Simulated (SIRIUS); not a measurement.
# Energy of BN along an even scaling of the cell

System: BN (R3m, 2 atoms in the cell).
Method: Kohn-Sham DFT of a periodic cell, PBEsol, dojo-sr-pbesol-0.4.1-standard, no spin polarisation (SIRIUS 7.12.0).

The 7 runs differ only in the geometry, by an even scaling of the cell at fixed fractional positions. The structure derives from a Materials Project entry.

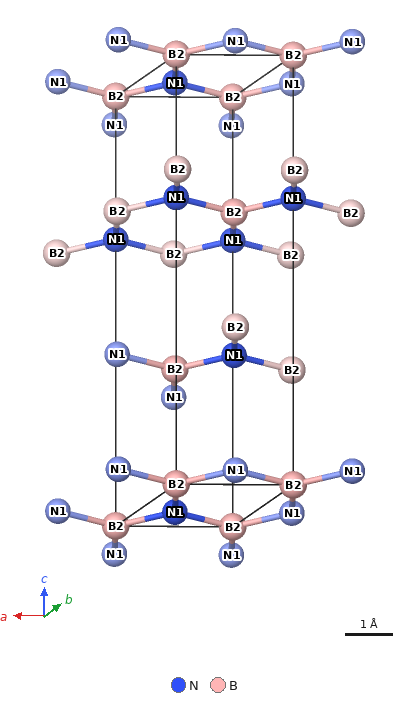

Figure 1. The structure of run 4 (ball-and-stick view of the cell 3 times as large as that of the calculation, set on its symmetry axes, seen at an oblique angle; neighbours outside the cell are drawn fainter; atoms are numbered from 1 in the order of the input).

### Input of run 4
```
{
  "control": {
    "processing_unit": "cpu",
    "verbosity": 2,
    "num_bands_to_print": 10,
    "print_forces": true,
    "print_stress": true
  },
  "parameters": {
    "electronic_structure_method": "pseudopotential",
    "xc_functionals": ["XC_GGA_X_PBE_SOL", "XC_GGA_C_PBE_SOL"],
    "gk_cutoff": 9.2,
    "pw_cutoff": 18.4,
    "ngridk": [12, 12, 12],
    "shiftk": [0, 0, 0],
    "smearing": "fermi_dirac",
    "smearing_width": 0.0018374661,
    "num_bands": 10,
    "num_mag_dims": 0,
    "num_dft_iter": 100,
    "energy_tol": 1e-08,
    "density_tol": 1e-06
  },
  "iterative_solver": {
    "type": "davidson",
    "min_tolerance": 1e-10
  },
  "mixer": {
    "type": "anderson",
    "beta": 0.7,
    "max_history": 8
  },
  "settings": {
    "tol_ne": 1e-10,
    "pseudo_grid_cutoff": 6.5
  },
  "unit_cell": {
    "lattice_vectors": [
      [2.364277518801, 1.365016261882, 6.373922258565],
      [-2.364277518801, 1.365016261882, 6.373922258565],
      [0.0, -2.730032523764, 6.373922258565]
    ],
    "atom_coordinate_units": "lattice",
    "atom_types": ["N", "B"],
    "atom_files": {
      "N": "N.json",
      "B": "B.json"
    },
    "atoms": {
      "N": [
        [0.6672382, 0.6672382, 0.6672382]
      ],
      "B": [
        [0.0003288, 0.0003288, 0.0003288]
      ]
    }
  }
}
```

Command:
```bash
upf_to_json N.upf
upf_to_json B.upf
OMP_NUM_THREADS=1 sirius.scf --input=sirius.json --output=out.json --task=0
```

Lattice vectors (Å) and fractional positions of run 4:
```
   1.251122    0.722335    3.372934
  -1.251122    0.722335    3.372934
   0.000000   -1.444671    3.372934
N   0.667238  0.667238  0.667238
B   0.000329  0.000329  0.000329
```

Run 5 has the same physical settings and fractional positions; its lattice vectors (Å) are:
```
   1.259408    0.727119    3.395272
  -1.259408    0.727119    3.395272
   0.000000   -1.454239    3.395272
```

### Results, with one run withheld

| run | volume per atom (Å³) | free energy per atom, from the lowest run given (meV) | pressure (GPa) | gap on the mesh (eV) |
| --- | --- | --- | --- | --- |
| 1 | 8.596 | 31.17 | 17.83 | 4.28 |
| 2 | 8.779 | 14.33 | 11.75 | 4.25 |
| 3 | 8.962 | 4.14 | 6.19 | 4.23 |
| 4 | 9.145 | 0.00 | 1.13 | 4.21 |
| 5 | 9.328 | ? | ? | ? |
| 6 | 9.510 | 7.83 | −7.73 | 4.16 |
| 7 | 9.693 | 18.88 | −11.58 | 4.13 |

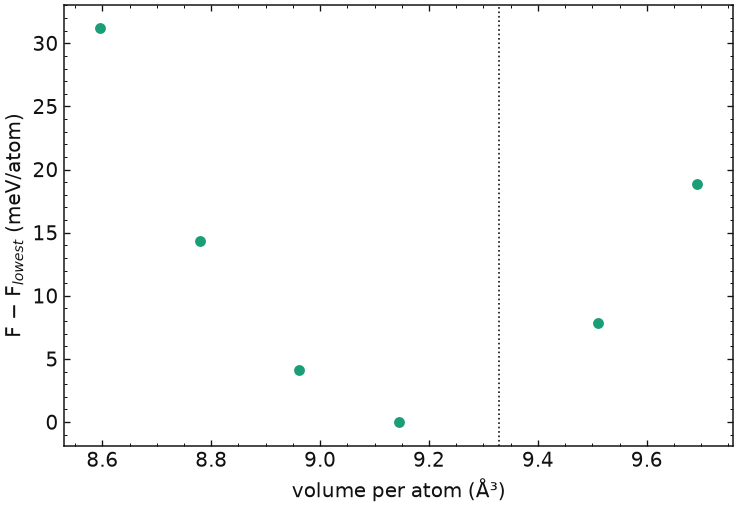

Figure 2. Free energy per atom of the runs given; the dotted line marks run 5.

Estimate the energy of run 5 from the others.

A cubic polynomial in V^(−2/3) (the Birch–Murnaghan form), fitted to the 6 runs given, misses them by at most 0.01 meV per atom. With x = V^(−2/3) − 0.22941 Å⁻², it reads F = 0.47666 + 854.38 x + 2.943e+05 x² − 2.8377e+05 x³ (meV per atom). At run 5 it gives 1.41 meV per atom, and the run itself gives 1.39. The slope of the fit gives a pressure −dF/dV of −3.51 GPa there, and the run prints −3.50 GPa. The fit has its minimum at 9.188 Å³ per atom, where V d²F/dV² gives 238 GPa. Cell shape and fractional positions are held, so this is the stiffness under even scaling; the relaxed bulk modulus wasn't computed and can be far lower in a crystal of layers, chains or molecules like this one. The gap on the mesh goes, without turning, from 4.28 eV in run 1 to 4.13 eV in run 7; run 5 has 4.18 eV. These are gaps of this functional on this mesh, which can miss the band edges; they aren't the measured gap.

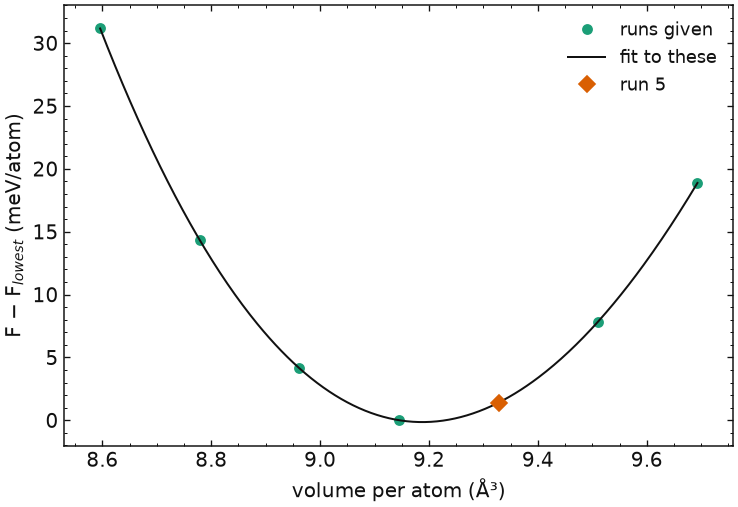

Figure 3. The fit and the withheld run.

### Some lines of the output (run 5)
```
[...]
[find] band gap (eV)                  :       4.18144101
[find] Efermi                         :       0.20416924
[find] Total energy                   :     -13.36961380 (Ha),     -26.73922760 (Ry)
[find] Free energy (E-TS)             :     -13.36961380 (Ha),     -26.73922760 (Ry)
[find] band gap (eV)                  :       4.18125318
[find] Efermi                         :       0.20417045
[find] Total energy                   :     -13.36961380 (Ha),     -26.73922761 (Ry)
[find] Free energy (E-TS)             :     -13.36961380 (Ha),     -26.73922761 (Ry)
[find] band gap (eV)                  :       4.18117183
[find] Efermi                         :       0.20416687
[find] band gap (eV)                  :       4.18123219
[find] Efermi                         :       0.20416650
[find] band gap (eV)                  :       4.18119757
[find] Efermi                         :       0.20416659
```

Time and hardware: 7 timed runs behind this (PBEsol single point; inputs of 2 atoms) needed 41 to 43 s of wall time each (median 42 s), on one thread of AMD EPYC 9R45 (Zen 5). The hosts were shared, so the times are rough.
